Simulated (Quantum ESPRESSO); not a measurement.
## CoO: geometry relaxation (part 1 of 3)

CoO (R3m, 2 atoms in the cell), computed with Kohn-Sham DFT of a periodic cell, PBEsol, GBRV 1.5 PBEsol, spin-polarised (Quantum ESPRESSO 7.5).

The structure derives from a Materials Project entry.

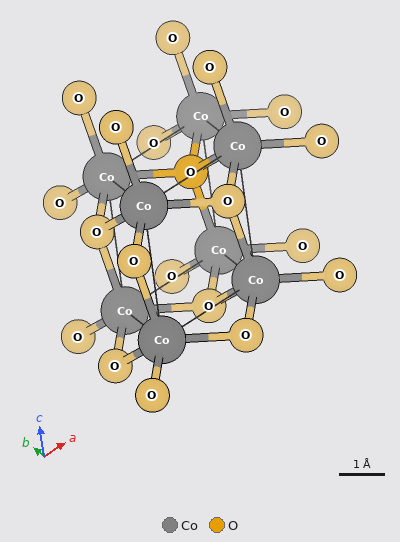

The input geometry (ball-and-stick view of the cell of the calculation, seen slightly off an axis; neighbours outside the cell are drawn fainter). An atom can appear more than once, as a periodic image. Near neighbours in the periodic cell (some may lie outside the picture): Co has 4 O at 1.91 to 1.96 Å; O has 4 Co at 1.91 to 1.96 Å.

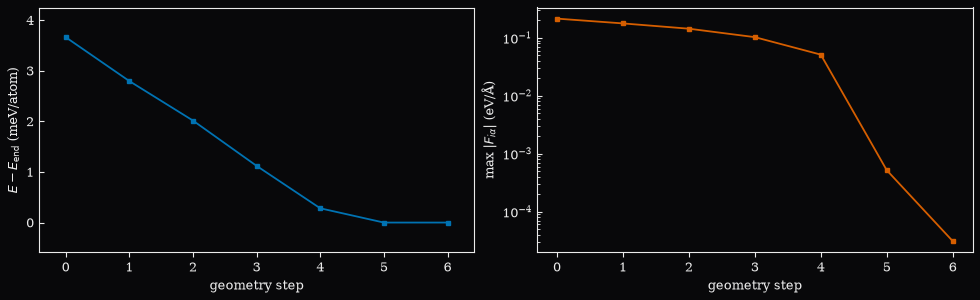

Progress of the relaxation, step by step (steps are counted from 0).

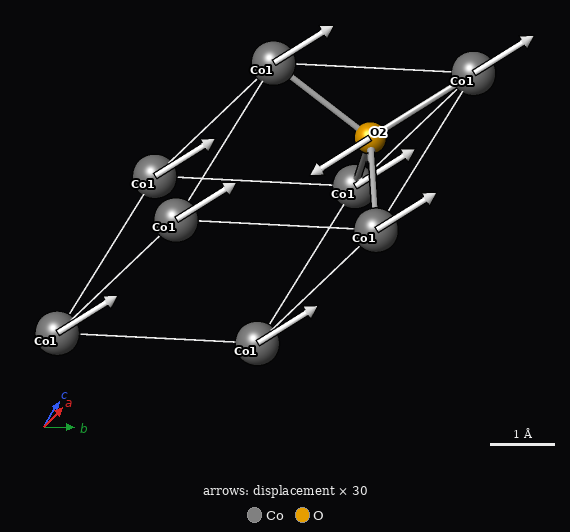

The starting structure with the displacements as white arrows, magnified 30 times (ball-and-stick view of the cell of the calculation, seen at an oblique angle). After 6 geometry steps the energy has fallen by 3.7 meV per atom. Largest force component: 0.21 eV/Å at the start, under 0.0001 eV/Å at the end. The largest moves, 0.038 Å, are those of Co1 and O2. By element the largest moves are Co 0.038 Å, O 0.038 Å. The lattice vectors keep their values. Among the contacts that change: Co1–O2 1.909 → 1.986 Å. Among the angles that change: O2–Co1–O2 109.6° → 107.4°, Co1–O2–Co1 109.6° → 107.4°, Co1–O2–Co1 109.4° → 111.4°. The space group stays R3m (No. 160). (Atoms are counted from 1 in the order of the input.)

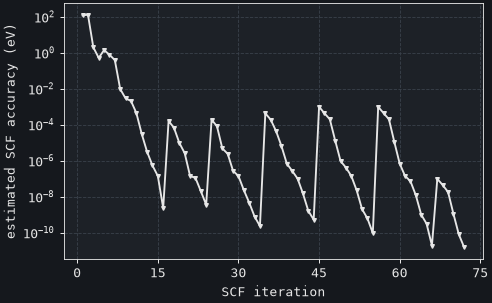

Convergence of the self-consistent field: estimated SCF accuracy against the iteration. The field takes 72 iterations in all.

These pictures come from the run below.

Input file:
```
&CONTROL
  calculation = 'relax'
  prefix = 'pwscf'
  outdir = './tmp'
  pseudo_dir = './pseudo'
  tprnfor = .true.
  tstress = .true.
  disk_io = 'low'
  nstep = 40
  forc_conv_thr = 0.0004
  etot_conv_thr = 1d-05
/
&SYSTEM
  ibrav = 0
  celldm(1) = 8
  nat = 2
  ntyp = 2
  ecutwfc = 56
  ecutrho = 448
  nbnd = 21
  occupations = 'smearing'
  smearing = 'fd'
  degauss = 0.00367493
  nspin = 2
  starting_magnetization(1) = 0.1176
  starting_magnetization(2) = 0
/
&ELECTRONS
  conv_thr = 4d-10
  electron_maxstep = 120
  mixing_beta = 0.3
/
&IONS
  ion_dynamics = 'bfgs'
/
ATOMIC_SPECIES
Co    58.9332 co_pbesol_v1.2.uspp.F.UPF
O     15.9990 o_pbesol_v1.2.uspp.F.UPF
CELL_PARAMETERS alat
  0.3784695865318   0.2185095176627   0.6062408861864
 -0.3784695865318   0.2185095176627   0.6062408861864
  0.0000000000000  -0.4370190353254   0.6062408861864
ATOMIC_POSITIONS crystal
Co     0.9989783200    0.9989783200    0.9989783200
O      0.7510210300    0.7510210300    0.7510210300
K_POINTS automatic
6 6 6 0 0 0
```

Command:
```bash
OMP_NUM_THREADS=1 mpirun -n 2 pw.x -nk 2 -in pw.in > pw.out
```

What the program printed:
```
This program is part of the open-source Quantum ESPRESSO suite
     for quantum simulation of materials; please cite
         "P. Giannozzi et al., J. Phys.:Condens. Matter 21 395502 (2009);
         "P. Giannozzi et al., J. Phys.:Condens. Matter 29 465901 (2017);
         "P. Giannozzi et al., J. Chem. Phys. 152 154105 (2020);
          URL
     in publications or presentations arising from this work. More details at

     Message from routine setup:
     using ibrav=0 with symmetry is DISCOURAGED, use correct ibrav instead

     K-points division:     npool     =       2
     Subspace diagonalization in iterative solution of the eigenvalue problem:
     a serial algorithm will be used

     G-vector sticks info
     --------------------
     sticks:   dense  smooth     PW     G-vecs:    dense   smooth      PW
     Sum        1119     559    185                24669     8735    1621

     Using Slab Decomposition

     bravais-lattice index     =            0
     lattice parameter (alat)  =       8.0000  a.u.
     unit-cell volume          =     154.0167 (a.u.)^3
     number of atoms/cell      =            2
     number of atomic types    =            2
     number of electrons       =        23.00
     number of Kohn-Sham states=           21
     kinetic-energy cutoff     =      56.0000  Ry
     charge density cutoff     =     448.0000  Ry
     scf convergence threshold =      4.0E-10
     mixing beta               =       0.3000
     number of iterations used =            8  plain     mixing
     energy convergence thresh.=      1.0E-05
     force convergence thresh. =      4.0E-04
     Exchange-correlation= SLA  PW   PSX  PSC
                           (   1   4  10   8   0   0   0)
     nstep                     =           40

     celldm(1)=   8.000000  celldm(2)=   0.000000  celldm(3)=   0.000000
     celldm(4)=   0.000000  celldm(5)=   0.000000  celldm(6)=   0.000000

     crystal axes: (cart. coord. in units of alat)
               a(1) = (   0.378470   0.218510   0.606241 )
               a(2) = (  -0.378470   0.218510   0.606241 )
               a(3) = (   0.000000  -0.437019   0.606241 )

     reciprocal axes: (cart. coord. in units 2 pi/alat)
               b(1) = (  1.321110  0.762743  0.549836 )
               b(2) = ( -1.321110  0.762743  0.549836 )
               b(3) = (  0.000000 -1.525487  0.549836 )

     PseudoPot. # 1 for Co read from file:
     co_pbesol_v1.2.uspp.F.UPF
     Pseudo is Ultrasoft + core correction, Zval = 17.0
     Generated by new atomic code, or converted to UPF format
     Using radial grid of  863 points,  6 beta functions with:
                l(1) =   0
                l(2) =   0
                l(3) =   1
                l(4) =   1
                l(5) =   2
                l(6) =   2
     Q(r) pseudized with  8 coefficients,  rinner =    1.200   1.200   1.200
                                                       1.200   1.200

     PseudoPot. # 2 for O  read from file:
     o_pbesol_v1.2.uspp.F.UPF
     Pseudo is Ultrasoft + core correction, Zval =  6.0
     Generated by new atomic code, or converted to UPF format
     Using radial grid of  737 points,  5 beta functions with:
                l(1) =   0
                l(2) =   0
                l(3) =   1
                l(4) =   1
                l(5) =   2
     Q(r) pseudized with  8 coefficients,  rinner =    0.900   0.900   0.900
                                                       0.900   0.900

     atomic species   valence    mass     pseudopotential
     Co               17.00    58.93320     Co( 1.00)
     O                 6.00    15.99900     O ( 1.00)

     Starting magnetic structure
     atomic species   magnetization
     Co              0.118
     O               0.000

      6 Sym. Ops. (no inversion) found

   Cartesian axes

     site n.     atom                  positions (alat units)
         1        Co     tau(   1) = (  -0.0000000   0.0000000   1.8168645  )
         2        O      tau(   2) = (  -0.0000000   0.0000000   1.3658990  )

     number of k points=    32  Fermi-Dirac smearing, width (Ry)=  0.0037
                       cart. coord. in units 2pi/alat
        k(    1) = (   0.0000000   0.0000000   0.0000000), wk =   0.0046296
        k(    2) = (   0.0000000  -0.2542478   0.0916394), wk =   0.0277778
        k(    3) = (   0.0000000  -0.5084955   0.1832788), wk =   0.0277778
        k(    4) = (   0.0000000   0.7627433  -0.2749182), wk =   0.0138889
        k(    5) = (  -0.2201850  -0.1271239   0.1832788), wk =   0.0277778
        k(    6) = (  -0.2201850  -0.3813716   0.2749182), wk =   0.0555556
        k(    7) = (  -0.2201850   0.8898672  -0.1832788), wk =   0.0555556
        k(    8) = (  -0.2201850   0.6356194  -0.0916394), wk =   0.0555556
        k(    9) = (  -0.2201850   0.3813716   0.0000000), wk =   0.0277778
        k(   10) = (  -0.4403700  -0.2542478   0.3665576), wk =   0.0277778
        k(   11) = (  -0.4403700   1.0169910  -0.0916394), wk =   0.0555556
        k(   12) = (  -0.4403700   0.7627433  -0.0000000), wk =   0.0277778
        k(   13) = (   0.6605551   0.3813716  -0.5498364), wk =   0.0138889
        k(   14) = (  -0.0000000  -0.0000000   0.2749182), wk =   0.0092593
        k(   15) = (  -0.0000000  -0.2542478   0.3665576), wk =   0.0277778
        k(   16) = (  -0.0000000   1.0169910  -0.0916394), wk =   0.0277778
        k(   17) = (  -0.0000000   0.7627433  -0.0000000), wk =   0.0277778
        k(   18) = (  -0.0000000   0.5084955   0.0916394), wk =   0.0277778
        k(   19) = (  -0.2201850  -0.1271239   0.4581970), wk =   0.0277778
        k(   20) = (  -0.2201850   1.1441149   0.0000000), wk =   0.0555556
        k(   21) = (  -0.2201850   0.8898672   0.0916394), wk =   0.0555556
        k(   22) = (  -0.2201850   0.6356194   0.1832788), wk =   0.0555556
        k(   23) = (   0.8807401   0.5084955  -0.4581970), wk =   0.0277778
        k(   24) = (   0.8807401   0.2542478  -0.3665576), wk =   0.0555556
        k(   25) = (   0.8807401  -0.0000000  -0.2749182), wk =   0.0277778
        k(   26) = (   0.6605551   0.3813716  -0.2749182), wk =   0.0277778
        k(   27) = (  -0.0000000  -0.0000000   0.5498364), wk =   0.0092593
        k(   28) = (  -0.0000000   1.2712388   0.0916394), wk =   0.0277778
        k(   29) = (  -0.0000000   1.0169910   0.1832788), wk =   0.0277778
        k(   30) = (   1.1009251   0.6356194  -0.3665576), wk =   0.0277778
        k(   31) = (   1.1009251   0.3813716  -0.2749182), wk =   0.0277778
        k(   32) = (   0.0000000   0.0000000  -0.8247547), wk =   0.0046296

     Dense  grid:    24669 G-vectors     FFT dimensions: (  45,  45,  45)

     Smooth grid:     8735 G-vectors     FFT dimensions: (  30,  30,  30)

     Check: negative core charge=   -0.000023
     Generating pointlists ...
     new r_m :   0.1860 (alat units)  1.4882 (a.u.) for type    1
     new r_m :   0.1860 (alat units)  1.4882 (a.u.) for type    2

     Initial potential from superposition of free atoms

     starting charge      22.0000, renormalised to      23.0000
     Starting wfcs are   17 randomized atomic wfcs +    4 random wfcs

     Self-consistent Calculation

     iteration #  1     ecut=    56.00 Ry     beta= 0.30
     Davidson diagonalization with overlap
     ethr =  1.00E-02,  avg # of iterations =  5.4

     total energy              =    -327.75159787 Ry
     estimated scf accuracy    <       8.45655583 Ry

     total magnetization       =     2.16 Bohr mag/cell
     absolute magnetization    =     2.22 Bohr mag/cell

     iteration #  2     ecut=    56.00 Ry     beta= 0.30
     Davidson diagonalization with overlap
     ethr =  1.00E-02,  avg # of iterations =  2.1

     total energy              =    -329.26777305 Ry
     estimated scf accuracy    <       9.28774097 Ry

     total magnetization       =     0.15 Bohr mag/cell
     absolute magnetization    =     0.23 Bohr mag/cell

     iteration #  3     ecut=    56.00 Ry     beta= 0.30
     Davidson diagonalization with overlap
     ethr =  1.00E-02,  avg # of iterations =  1.7

     total energy              =    -330.43689690 Ry
     estimated scf accuracy    <       0.14863489 Ry

     total magnetization       =     2.46 Bohr mag/cell
     absolute magnetization    =     2.46 Bohr mag/cell

     iteration #  4     ecut=    56.00 Ry     beta= 0.30
     Davidson diagonalization with overlap
     ethr =  6.46E-04,  avg # of iterations =  1.1

     total energy              =    -330.44822540 Ry
     estimated scf accuracy    <       0.03810638 Ry

     total magnetization       =     2.37 Bohr mag/cell
     absolute magnetization    =     2.37 Bohr mag/cell

     iteration #  5     ecut=    56.00 Ry     beta= 0.30
     Davidson diagonalization with overlap
     ethr =  1.66E-04,  avg # of iterations =  1.6

     total energy              =    -330.44734527 Ry
     estimated scf accuracy    <       0.09949931 Ry

     total magnetization       =     2.30 Bohr mag/cell
     absolute magnetization    =     2.30 Bohr mag/cell

     iteration #  6     ecut=    56.00 Ry     beta= 0.30
     Davidson diagonalization with overlap
     ethr =  1.66E-04,  avg # of iterations =  1.0

     total energy              =    -330.44901704 Ry
     estimated scf accuracy    <       0.05735638 Ry

     total magnetization       =     2.59 Bohr mag/cell
     absolute magnetization    =     2.60 Bohr mag/cell

     iteration #  7     ecut=    56.00 Ry     beta= 0.30
     Davidson diagonalization with overlap
     ethr =  1.66E-04,  avg # of iterations =  1.1

     total energy              =    -330.44377136 Ry
     estimated scf accuracy    <       0.02885452 Ry

     total magnetization       =     2.80 Bohr mag/cell
     absolute magnetization    =     2.81 Bohr mag/cell

     iteration #  8     ecut=    56.00 Ry     beta= 0.30
     Davidson diagonalization with overlap
     ethr =  1.25E-04,  avg # of iterations =  1.2

     total energy              =    -330.44918544 Ry
     estimated scf accuracy    <       0.00070867 Ry

     total magnetization       =     2.97 Bohr mag/cell
     absolute magnetization    =     2.98 Bohr mag/cell

     iteration #  9     ecut=    56.00 Ry     beta= 0.30
     Davidson diagonalization with overlap
     ethr =  3.08E-06,  avg # of iterations =  4.7

     total energy              =    -330.44932808 Ry
     estimated scf accuracy    <       0.00021251 Ry

     total magnetization       =     2.92 Bohr mag/cell
     absolute magnetization    =     2.93 Bohr mag/cell

     iteration # 10     ecut=    56.00 Ry     beta= 0.30
     Davidson diagonalization with overlap
     ethr =  9.24E-07,  avg # of iterations =  1.2

     total energy              =    -330.44935854 Ry
     estimated scf accuracy    <       0.00015297 Ry

     total magnetization       =     2.92 Bohr mag/cell
     absolute magnetization    =     2.94 Bohr mag/cell

[... 52 further cycles ...]
     iteration #  8     ecut=    56.00 Ry     beta= 0.30
     Davidson diagonalization with overlap
     ethr =  2.31E-11,  avg # of iterations =  2.0

     total energy              =    -330.44994624 Ry
     estimated scf accuracy    <          9.1E-10 Ry

     total magnetization       =     2.91 Bohr mag/cell
     absolute magnetization    =     2.93 Bohr mag/cell

     iteration #  9     ecut=    56.00 Ry     beta= 0.30
     Davidson diagonalization with overlap
     ethr =  3.97E-12,  avg # of iterations =  2.0

     total energy              =    -330.44994624 Ry
     estimated scf accuracy    <          7.7E-11 Ry

     total magnetization       =     2.91 Bohr mag/cell
     absolute magnetization    =     2.93 Bohr mag/cell

     iteration # 10     ecut=    56.00 Ry     beta= 0.30
     Davidson diagonalization with overlap
     ethr =  3.34E-13,  avg # of iterations =  2.1

     total energy              =    -330.44994624 Ry
     estimated scf accuracy    <          2.3E-11 Ry

     total magnetization       =     2.91 Bohr mag/cell
     absolute magnetization    =     2.93 Bohr mag/cell

     iteration # 11     ecut=    56.00 Ry     beta= 0.30
     Davidson diagonalization with overlap
     ethr =  1.00E-13,  avg # of iterations =  1.6

     Magnetic moment per site  (integrated on atomic sphere of radius R)
     atom   1 (R=0.186)  charge= 14.0995  magn=  2.3363
     atom   2 (R=0.186)  charge=  5.2446  magn=  0.3468

     End of self-consistent calculation

 ------ SPIN UP ------------

          k = 0.0000 0.0000 0.0000 (  1079 PWs)   bands (ev):

   -85.7977 -49.1913 -49.1913 -49.1568  -9.1899   4.4553   4.4553   4.7199
     8.1711   8.1711  10.7106  11.0377  11.0946  11.0946  24.6051  24.6051
    25.1721  30.6886  30.6886  30.8174  31.0692

          k = 0.0000-0.2542 0.0916 (  1085 PWs)   bands (ev):

   -85.7973 -49.1960 -49.1921 -49.1582  -9.0325   4.1411   4.5780   4.7831
     8.1250   8.1377  10.1040  10.7882  10.8783  12.2772  22.4544  24.8577
    25.1702  29.0757  29.5851  29.8633  34.7513

          k = 0.0000-0.5085 0.1833 (  1079 PWs)   bands (ev):

   -85.7965 -49.2058 -49.1936 -49.1607  -8.7080   3.7506   4.8166   4.9186
     8.1381   8.1952   8.8545  10.3595  10.4371  14.5161  19.5151  24.6451
    24.7174  28.2424  30.2085  30.7479  37.0099

          k = 0.0000 0.7627-0.2749 (  1088 PWs)   bands (ev):

   -85.7961 -49.2108 -49.1944 -49.1618  -8.5407   3.6742   4.9279   4.9699
     8.1614   8.2360   8.3308  10.0215  10.1837  16.3490  17.6717  24.2461
    24.4364  27.9917  31.6319  32.2175  36.1610

          k =-0.2202-0.1271 0.1833 (  1088 PWs)   bands (ev):

   -85.7972 -49.1953 -49.1934 -49.1600  -8.9798   4.0645   4.6150   4.8015
     7.9566   8.2483  10.3510  10.5444  10.6316  12.5315  23.2675  24.3225
    24.6244  25.6591  32.9980  33.2206  33.6610

          k =-0.2202-0.3814 0.2749 (  1086 PWs)   bands (ev):

   -85.7965 -49.2024 -49.1951 -49.1627  -8.7123   3.7878   4.7774   4.9797
     7.8669   8.3135   9.3143  10.0850  10.3140  14.2890  20.8499  23.2686
    24.5375  26.5080  32.1112  32.9169  35.7778

          k =-0.2202 0.8899-0.1833 (  1093 PWs)   bands (ev):

   -85.7960 -49.2087 -49.1970 -49.1637  -8.4940   3.8681   4.8003   5.0870
     7.9714   8.2543   8.3520   9.7482   9.9311  16.6334  18.3937  22.6180
    24.4271  28.2129  32.0532  33.1191  35.8814

          k =-0.2202 0.6356-0.0916 (  1094 PWs)   bands (ev):

   -85.7961 -49.2078 -49.1971 -49.1622  -8.5501   3.9195   4.7527   5.0349
     8.0625   8.1329   8.5823   9.5110  10.2903  16.0768  19.0823  22.1433
    24.8310  29.5429  30.5548  32.5810  36.2245

          k =-0.2202 0.3814 0.0000 (  1075 PWs)   bands (ev):

   -85.7968 -49.2014 -49.1946 -49.1594  -8.8212   3.9181   4.6998   4.8984
     7.9987   8.2154   9.6512   9.8960  10.7237  13.7716  21.7123  22.3050
    25.7584  28.1379  29.7979  32.8366  34.2086

          k =-0.4404-0.2542 0.3666 (  1085 PWs)   bands (ev):

   -85.7961 -49.2039 -49.1975 -49.1660  -8.5551   3.5802   5.0413   5.2171
     7.6008   8.4048   9.4699   9.5913   9.6637  14.7775  21.4963  22.2146
    24.4907  24.7500  33.3945  34.7613  38.3949

          k =-0.4404 1.0170-0.0916 (  1090 PWs)   bands (ev):

   -85.7957 -49.2066 -49.2005 -49.1672  -8.3946   3.7177   5.1046   5.3704
     7.6070   8.3531   8.4957   9.3146   9.4367  16.2365  20.3669  21.2991
    24.7729  25.5167  33.5680  35.2296  37.1496

          k =-0.4404 0.7627-0.0000 (  1097 PWs)   bands (ev):

   -85.7957 -49.2062 -49.2025 -49.1655  -8.3942   4.2082   4.6913   5.2639
     7.4697   8.1402   8.5995   9.0434   9.7867  17.6344  19.1037  20.6585
    24.7152  27.4152  32.8802  35.0474  36.1812

          k = 0.6606 0.3814-0.5498 (  1100 PWs)   bands (ev):

   -85.7955 -49.2083 -49.1996 -49.1688  -8.3419   3.5088   5.3484   5.5282
     7.5412   8.4837   8.9055   8.9520   8.9794  15.8556  20.5744  21.6088
    24.7969  25.0574  32.3207  35.7162  38.8090

          k =-0.0000-0.0000 0.2749 (  1073 PWs)   bands (ev):

   -85.7973 -49.1922 -49.1922 -49.1623  -9.0284   4.3343   4.5381   4.5381
     8.1385   8.1385  10.0945  10.9433  10.9433  12.2186  22.7512  24.7507
    24.7507  29.0624  29.5722  29.5722  34.8467

          k =-0.0000-0.2542 0.3666 (  1090 PWs)   bands (ev):
```

The PBEsol relaxation behind this (2 atoms in its input) needed 92 s (wall time) on 2 MPI ranks of Arm Neoverse V2. The host was shared with other jobs, which can slow a run.
